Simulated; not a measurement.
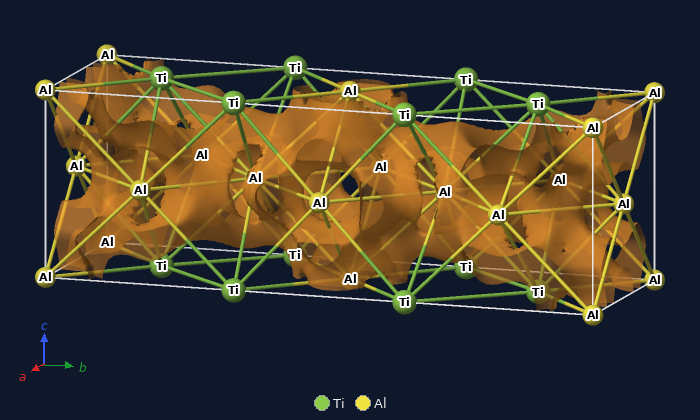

The picture shows: TiAl2. Isosurface of the electron localisation function at 0.6 (orange), seen slightly off an axis. Only the valence region is drawn (cores and ρ < 0.01 e/Å³ removed). Sticks mark near contacts.

Space group Cmmm; a structure taken from a database or generated by program, which may or may not match a known phase; computed pressure about −3 GPa in this cell; computed without spin polarisation.

Level of theory: DFT PBEsol, scalar-relativistic, plane waves, PAW.

In a PAW calculation such maps are meaningful between the atoms, not at the nuclei.

**Where are the electrons localised?**

The surface consists of one network that runs through the whole crystal, counted in one cell of 12 atoms. Any copies at cell faces, edges or corners count once. Profiles from the grid: Al–Al (2.72 Å): the ELF peaks at about 0.70 between the atoms. Ti–Al (2.73 Å): the ELF is about 0.35 at the midpoint.

Time and hardware: the PBEsol single point behind this (6 atoms in its input) needed 2.4 min of wall time on one thread of Arm Neoverse V1, with a peak memory of 0.85 GiB. The host was shared, and the program was a development build.
